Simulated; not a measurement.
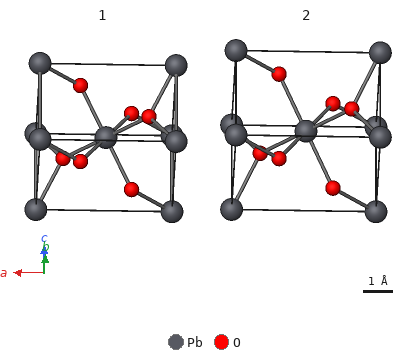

Two geometries of crystalline PbO2 (a generated structure, set up in P4_2/mnm) (coarse preliminary run), drawn at one scale. One is the start of a relaxation, the other its converged end. A ball-and-stick model of the cell of the calculation, seen from a free direction.

These are results of an electronic-structure code, DFT PBEsol, scalar-relativistic, plane waves, PAW, not measurements. (plane-wave cutoff 420 eV; k-point mesh 4 × 4 × 6; occupations gaussian; smearing width 0.1 eV; no spin polarisation; cell and atoms relaxed; force threshold 0.05 eV/Å; at most 60 steps)

Which of the two is the end point?

Answer. Structure 2 is the relaxed one. Case: Ge → Pb on all its sites, cell and atoms relaxed. The largest moves relative to the cell, 0.008 Å, are those of O atoms. Pb stays in place. Cell: a = b 4.707 → 4.993 Å (+6.1 %), c 3.066 → 3.408 Å (+11.1 %). Volume +25.0 %. Among the contacts that change: Pb–Pb 3.066 → 3.408 Å, O–Pb 2.003 → 2.180 Å, O–Pb 2.039 → 2.171 Å. Among the angles between lasting bonds that change: O–Pb–O 80.1° → 77.2°, O–Pb–O 99.9° → 102.8°, Pb–O–Pb 99.9° → 102.8°. The space group stays P4_2/mnm (No. 136). The energy falls by 452 meV per atom in 5 accepted moves (7 points after the start). The largest force component goes from 0.83 to 0.0085 eV/Å. The pressure goes from 60.01 to 0.34 GPa. At 2 points the geometry stayed and the basis and grid were re-selected for the new cell (energy shift of 33.3 meV per atom at most each time). The run took 33 s on 1 thread of Arm Neoverse V1, with other jobs on the host, peak memory 0.36 GiB.
